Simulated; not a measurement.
System: TiC, space group Fm-3m (No. 225).

Starting cell:
```yaml
crystal:
  lattice:
    - [0.00000, -2.16646, -2.16646]
    - [0.00000, 2.16646, -2.16646]
    - [4.33292, 0.00000, 0.00000]
  atoms:
    - { symbol: Ti, position: [0.50000, 0.50000, 0.50000] }
    - { symbol: Ti, position: [0.00000, 0.00000, 0.00000] }
    - { symbol: C, position: [0.50000, 0.50000, 0.00000] }
    - { symbol: C, position: [0.00000, 0.00000, 0.50000] }
```

Displacement pattern for amplitude 1 (x, y, z for each atom, in the order of the cell):
| atom | x | y | z |
| --- | --- | --- | --- |
| Ti1 | 0.00 | −1.00 | 0.00 |
| Ti2 | 0.00 | 1.00 | 0.00 |
| C3 | 0.00 | 0.17 | 0.00 |
| C4 | 0.00 | −0.17 | 0.00 |

Computed with an electronic-structure code: a normal mode of the cell frozen into a crystal at growing amplitude, by plane-wave density functional theory with PAW datasets, free energies less that of the undisturbed cell, pressure positive in compression; scalar-relativistic. Level: PBE, no spin polarisation.

wave cutoff 420 eV; k mesh 20×20×14; occupations Gaussian; smearing width 0.15 eV; k shift (0, 0, 0) (mesh steps); start relaxed.

The points at mode amplitude −0.225, −0.075, 0.15 and 0.3 follow from computed ones by symmetry.

What does the calculation give for the energy change, force along the mode and pressure against mode amplitude? The mode amplitude takes the values −0.3000, −0.2250, −0.1500, −0.0750, 0.0000, 0.0375, 0.0750, 0.1125, 0.1500, 0.1875, 0.2250, 0.2625, 0.3000 Å.

The energy rises on both sides of the starting structure, which is therefore the lowest of these points. The energy change is 1399.8 meV/cell at mode amplitude −0.3000 Å and 1399.8 meV/cell at 0.3000 Å; the lowest computed point is at mode amplitude 0.0000 Å (0.0 meV/cell). The force along the mode falls from 9.8 eV/Å at mode amplitude −0.3000 Å to −9.8 eV/Å at 0.3000 Å, and changes sign near 0.000 Å. The pressure goes from 13.0 GPa at mode amplitude −0.3000 Å to 13.0 GPa at 0.3000 Å, not monotonically, with a low of 0.0 GPa at 0.0000 Å.

```csv
"mode amplitude, largest move (Å)",energy change (meV/cell),force along the mode (eV/Å),pressure (GPa)
-0.3000,1399.8,9.8,13.0
-0.2250,768.5,7.1,7.3
-0.1500,333.5,4.6,3.2
-0.0750,81.7,2.2,0.8
0.0000,0.0,0.0,0.0
0.0375,20.3,-1.1,0.2
0.0750,81.7,-2.2,0.8
0.1125,185.4,-3.3,1.8
0.1500,333.5,-4.6,3.2
0.1875,527.4,-5.8,5.1
0.2250,768.5,-7.1,7.3
0.2625,1058.6,-8.4,9.9
0.3000,1399.8,-9.8,13.0
```

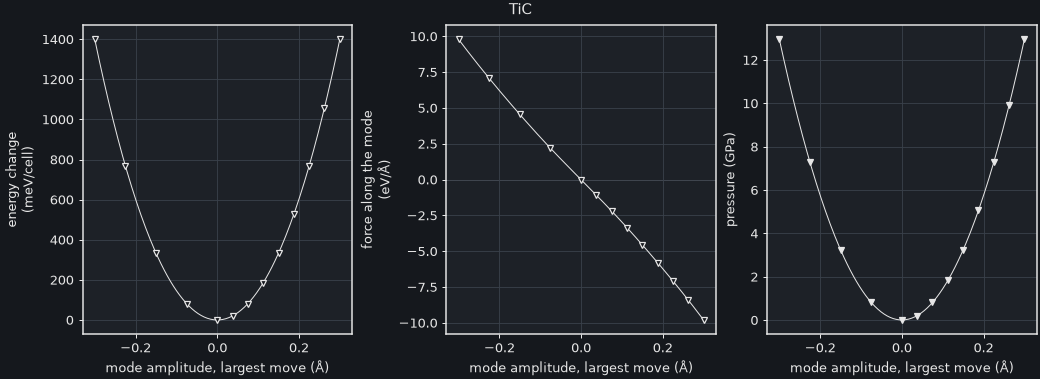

Time and hardware: 9 of the runs behind this (PBE single point; inputs of 4 atoms) needed 9.4 to 12 s of wall time each (median 11 s), on 2 threads of Intel Xeon Platinum 8488C (Sapphire Rapids). Launch command: `dft run input.yaml --threads 2 --pin off --max-ram 5120MiB --backend cpu --events-out ev --progress --plain --runs-dir out`. The hosts were shared with other jobs. The program was a development build.
